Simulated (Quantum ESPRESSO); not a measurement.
**Run report: Te, single-point calculation (part 1 of 2)**

The run: single-point calculation of Te (P3₁21, 3 atoms in the cell). Method and program: Kohn-Sham DFT of a periodic cell, PBEsol, GBRV 1.5 PBEsol, no spin polarisation (Quantum ESPRESSO 7.5).

The structure derives from an entry of the Crystallography Open Database.

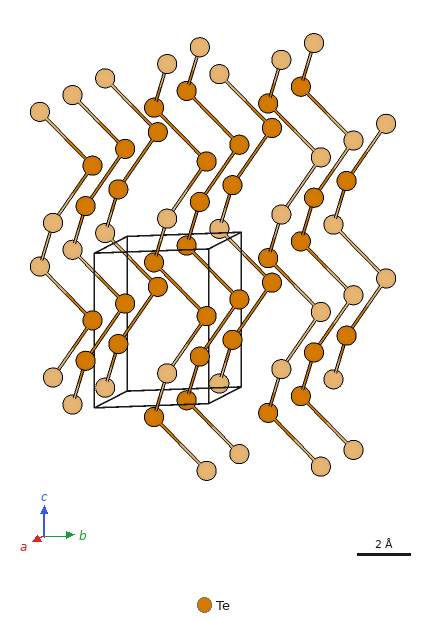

The structure (ball-and-stick view of the cell of the calculation, repeated 2 × 2 × 2, seen slightly off an axis; neighbours outside the cell are drawn fainter). An atom can appear more than once, as a periodic image. Near neighbours in the periodic cell (some may lie outside the picture): Te has 2 Te at 2.86 Å.

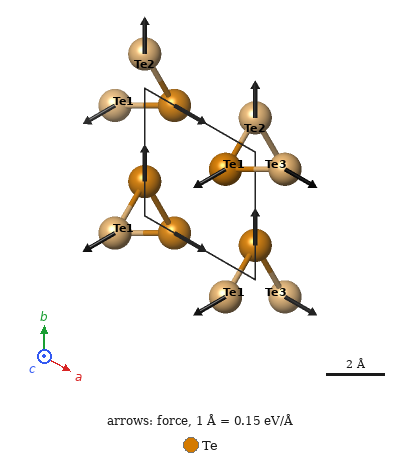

Forces on the atoms as black arrows (ball-and-stick view of the cell of the calculation, along the c axis; neighbours outside the cell are drawn fainter; atoms are numbered from 1 in the order of the input). The largest act on all 3 Te atoms (0.20 eV/Å). The geometry is not a stationary point of this energy.

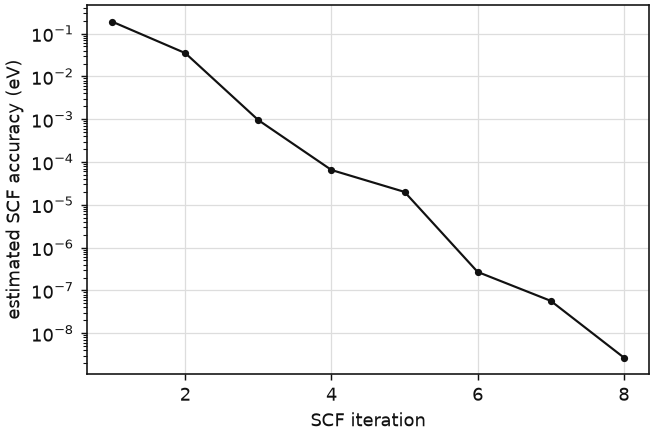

Convergence of the self-consistent field: estimated SCF accuracy against the iteration. The field takes 8 iterations in all.

The input and output of the run follow.

The input:
```
&CONTROL
  calculation = 'scf'
  prefix = 'pwscf'
  outdir = './tmp'
  pseudo_dir = './pseudo'
  tprnfor = .true.
  tstress = .true.
  disk_io = 'low'
/
&SYSTEM
  ibrav = 0
  celldm(1) = 8
  nat = 3
  ntyp = 1
  ecutwfc = 45
  ecutrho = 360
  nbnd = 15
  occupations = 'smearing'
  smearing = 'fd'
  degauss = 0.00367493
/
&ELECTRONS
  conv_thr = 6d-10
  electron_maxstep = 120
  mixing_beta = 0.5
/
ATOMIC_SPECIES
Te   127.6000 te_pbesol_v1.uspp.F.UPF
CELL_PARAMETERS alat
  1.0521050198854   0.0000000000000   0.0000000000000
 -0.5260525099427   0.9111496746803   0.0000000000000
  0.0000000000000   0.0000000000000   1.3993421952854
ATOMIC_POSITIONS crystal
Te     0.7310000000    0.7310000000    0.0000000000
Te     0.0000000000    0.2690000000    0.6666666667
Te     0.2690000000    0.0000000000    0.3333333333
K_POINTS automatic
7 7 5 0 0 0
```

File pp_density.in:
```
&INPUTPP
  prefix = 'pwscf'
  outdir = './tmp'
  filplot = 'density.dat'
  plot_num = 0
/
&PLOT
  nfile = 1
  filepp(1) = 'density.dat'
  iflag = 3
  output_format = 6
  fileout = 'density.cube'
/
```

File pp_potential.in:
```
&INPUTPP
  prefix = 'pwscf'
  outdir = './tmp'
  filplot = 'potential.dat'
  plot_num = 11
/
&PLOT
  nfile = 1
  filepp(1) = 'potential.dat'
  iflag = 3
  output_format = 6
  fileout = 'potential.cube'
/
```

Launched with:
```bash
OMP_NUM_THREADS=1 mpirun -n 2 pw.x -nk 2 -in pw.in > pw.out
OMP_NUM_THREADS=1 mpirun -n 1 pp.x -in pp_density.in > pp_density.out
OMP_NUM_THREADS=1 mpirun -n 1 pp.x -in pp_potential.in > pp_potential.out
```

Log:
```
This program is part of the open-source Quantum ESPRESSO suite
     for quantum simulation of materials; please cite
         "P. Giannozzi et al., J. Phys.:Condens. Matter 21 395502 (2009);
         "P. Giannozzi et al., J. Phys.:Condens. Matter 29 465901 (2017);
         "P. Giannozzi et al., J. Chem. Phys. 152 154105 (2020);
          URL
     in publications or presentations arising from this work. More details at

     Message from routine setup:
     using ibrav=0 with symmetry is DISCOURAGED, use correct ibrav instead

     K-points division:     npool     =       2
     Subspace diagonalization in iterative solution of the eigenvalue problem:
     a serial algorithm will be used

     G-vector sticks info
     --------------------
     sticks:   dense  smooth     PW     G-vecs:    dense   smooth      PW
     Sum        1765     871    253                79399    27857    4333

     Using Slab Decomposition

     bravais-lattice index     =            0
     lattice parameter (alat)  =       8.0000  a.u.
     unit-cell volume          =     686.8196 (a.u.)^3
     number of atoms/cell      =            3
     number of atomic types    =            1
     number of electrons       =        18.00
     number of Kohn-Sham states=           15
     kinetic-energy cutoff     =      45.0000  Ry
     charge density cutoff     =     360.0000  Ry
     scf convergence threshold =      6.0E-10
     mixing beta               =       0.5000
     number of iterations used =            8  plain     mixing
     Exchange-correlation= SLA  PW   PSX  PSC
                           (   1   4  10   8   0   0   0)

     celldm(1)=   8.000000  celldm(2)=   0.000000  celldm(3)=   0.000000
     celldm(4)=   0.000000  celldm(5)=   0.000000  celldm(6)=   0.000000

     crystal axes: (cart. coord. in units of alat)
               a(1) = (   1.052105   0.000000   0.000000 )
               a(2) = (  -0.526053   0.911150   0.000000 )
               a(3) = (   0.000000   0.000000   1.399342 )

     reciprocal axes: (cart. coord. in units 2 pi/alat)
               b(1) = (  0.950475  0.548757 -0.000000 )
               b(2) = (  0.000000  1.097515  0.000000 )
               b(3) = (  0.000000 -0.000000  0.714621 )

     PseudoPot. # 1 for Te read from file:
     te_pbesol_v1.uspp.F.UPF
     Pseudo is Ultrasoft + core correction, Zval =  6.0
     Generated by new atomic code, or converted to UPF format
     Using radial grid of  891 points,  5 beta functions with:
                l(1) =   0
                l(2) =   0
                l(3) =   1
                l(4) =   1
                l(5) =   2
     Q(r) pseudized with  6 coefficients,  rinner =    1.800   1.800   1.800
                                                       1.800   1.800

     atomic species   valence    mass     pseudopotential
     Te                6.00   127.60000     Te( 1.00)

      6 Sym. Ops. (no inversion) found ( 4 have fractional translation)

   Cartesian axes

     site n.     atom                  positions (alat units)
         1        Te     tau(   1) = (   0.3845444   0.6660504   0.0000000  )
         2        Te     tau(   2) = (  -0.1415081   0.2450993   0.9328948  )
         3        Te     tau(   3) = (   0.2830163   0.0000000   0.4664474  )

     number of k points=    32  Fermi-Dirac smearing, width (Ry)=  0.0037
                       cart. coord. in units 2pi/alat
        k(    1) = (   0.0000000   0.0000000   0.0000000), wk =   0.0081633
        k(    2) = (   0.0000000   0.0000000   0.1429243), wk =   0.0163265
        k(    3) = (   0.0000000   0.0000000   0.2858486), wk =   0.0163265
        k(    4) = (   0.0000000   0.1567878   0.0000000), wk =   0.0489796
        k(    5) = (   0.0000000   0.1567878   0.1429243), wk =   0.0489796
        k(    6) = (   0.0000000   0.1567878   0.2858486), wk =   0.0489796
        k(    7) = (   0.0000000   0.3135756   0.0000000), wk =   0.0489796
        k(    8) = (   0.0000000   0.3135756   0.1429243), wk =   0.0489796
        k(    9) = (   0.0000000   0.3135756   0.2858486), wk =   0.0489796
        k(   10) = (   0.0000000   0.4703634   0.0000000), wk =   0.0489796
        k(   11) = (   0.0000000   0.4703634   0.1429243), wk =   0.0489796
        k(   12) = (   0.0000000   0.4703634   0.2858486), wk =   0.0489796
        k(   13) = (   0.1357822   0.2351817   0.0000000), wk =   0.0489796
        k(   14) = (   0.1357822   0.2351817   0.1429243), wk =   0.0979592
        k(   15) = (   0.1357822   0.2351817   0.2858486), wk =   0.0979592
        k(   16) = (   0.1357822   0.3919695   0.0000000), wk =   0.0979592
        k(   17) = (   0.1357822   0.3919695   0.1429243), wk =   0.0979592
        k(   18) = (   0.1357822   0.3919695   0.2858486), wk =   0.0979592
        k(   19) = (   0.1357822   0.5487573   0.0000000), wk =   0.0489796
        k(   20) = (   0.1357822   0.5487573   0.1429243), wk =   0.0979592
        k(   21) = (   0.1357822   0.5487573   0.2858486), wk =   0.0979592
        k(   22) = (   0.2715644   0.4703634   0.0000000), wk =   0.0489796
        k(   23) = (   0.2715644   0.4703634   0.1429243), wk =   0.0979592
        k(   24) = (   0.2715644   0.4703634   0.2858486), wk =   0.0979592
        k(   25) = (   0.0000000   0.1567878  -0.1429243), wk =   0.0489796
        k(   26) = (   0.0000000   0.1567878  -0.2858486), wk =   0.0489796
        k(   27) = (   0.0000000   0.3135756  -0.1429243), wk =   0.0489796
        k(   28) = (   0.0000000   0.3135756  -0.2858486), wk =   0.0489796
        k(   29) = (   0.0000000   0.4703634  -0.1429243), wk =   0.0489796
        k(   30) = (   0.0000000   0.4703634  -0.2858486), wk =   0.0489796
        k(   31) = (  -0.1357822   0.3919695  -0.1429243), wk =   0.0979592
        k(   32) = (  -0.1357822   0.3919695  -0.2858486), wk =   0.0979592

     Dense  grid:    79399 G-vectors     FFT dimensions: (  54,  54,  72)

     Smooth grid:    27857 G-vectors     FFT dimensions: (  36,  36,  48)

     Initial potential from superposition of free atoms

     starting charge      17.9994, renormalised to      18.0000
     Starting wfcs are   12 randomized atomic wfcs +    3 random wfcs

     Self-consistent Calculation

     iteration #  1     ecut=    45.00 Ry     beta= 0.50
     Davidson diagonalization with overlap
     ethr =  1.00E-02,  avg # of iterations =  8.0

     Threshold (ethr) on eigenvalues was too large:
     Diagonalizing with lowered threshold

     Davidson diagonalization with overlap
     ethr =  7.90E-05,  avg # of iterations =  7.3

     total energy              =     -79.30169537 Ry
     estimated scf accuracy    <       0.01416926 Ry

     iteration #  2     ecut=    45.00 Ry     beta= 0.50
     Davidson diagonalization with overlap
     ethr =  7.87E-05,  avg # of iterations =  1.0

     total energy              =     -79.30175496 Ry
     estimated scf accuracy    <       0.00257442 Ry

     iteration #  3     ecut=    45.00 Ry     beta= 0.50
     Davidson diagonalization with overlap
     ethr =  1.43E-05,  avg # of iterations =  1.4

     total energy              =     -79.30188073 Ry
     estimated scf accuracy    <       0.00006996 Ry

     iteration #  4     ecut=    45.00 Ry     beta= 0.50
     Davidson diagonalization with overlap
     ethr =  3.89E-07,  avg # of iterations =  5.4

     total energy              =     -79.30190842 Ry
     estimated scf accuracy    <       0.00000476 Ry

     iteration #  5     ecut=    45.00 Ry     beta= 0.50
     Davidson diagonalization with overlap
     ethr =  2.65E-08,  avg # of iterations =  3.0

     total energy              =     -79.30190992 Ry
     estimated scf accuracy    <       0.00000149 Ry

     iteration #  6     ecut=    45.00 Ry     beta= 0.50
     Davidson diagonalization with overlap
     ethr =  8.26E-09,  avg # of iterations =  2.0

     total energy              =     -79.30191017 Ry
     estimated scf accuracy    <       0.00000002 Ry

     iteration #  7     ecut=    45.00 Ry     beta= 0.50
     Davidson diagonalization with overlap
     ethr =  1.19E-10,  avg # of iterations =  4.2

     total energy              =     -79.30191020 Ry
     estimated scf accuracy    <          4.2E-09 Ry

     iteration #  8     ecut=    45.00 Ry     beta= 0.50
     Davidson diagonalization with overlap
     ethr =  2.32E-11,  avg # of iterations =  2.0

     End of self-consistent calculation

          k = 0.0000 0.0000 0.0000 (  3473 PWs)   bands (ev):

    -7.7506  -4.4519  -4.4519   2.8392   3.1343   3.1343   4.2090   4.2090
     5.0675   6.9312   6.9312   7.5246  10.7984  10.7984  11.7785

          k = 0.0000 0.0000 0.1429 (  3486 PWs)   bands (ev):

    -7.6062  -5.5509  -3.3236   2.5790   2.9251   3.3948   4.3436   4.3583
     5.0567   6.6464   6.6988   7.1312  10.3376  11.4407  11.6232

          k = 0.0000 0.0000 0.2858 (  3480 PWs)   bands (ev):

    -7.1777  -6.4815  -2.4889   2.0352   3.1367   3.3436   4.5631   4.7179
     4.9847   6.3101   6.3788   6.4998   9.8395  11.0155  11.2068

          k = 0.0000 0.1568 0.0000 (  3471 PWs)   bands (ev):

    -7.6130  -4.4975  -4.4163   1.9464   2.5358   2.8637   4.5880   4.9187
     5.2374   6.6187   6.8170   7.3436  10.3489  10.8002  11.9601
```

A run of the PBEsol single point behind this (3 atoms in its input) took 33 s (wall time) on 2 MPI ranks of AMD EPYC 7R43 (Zen 3). The host was shared, so the time is rough.
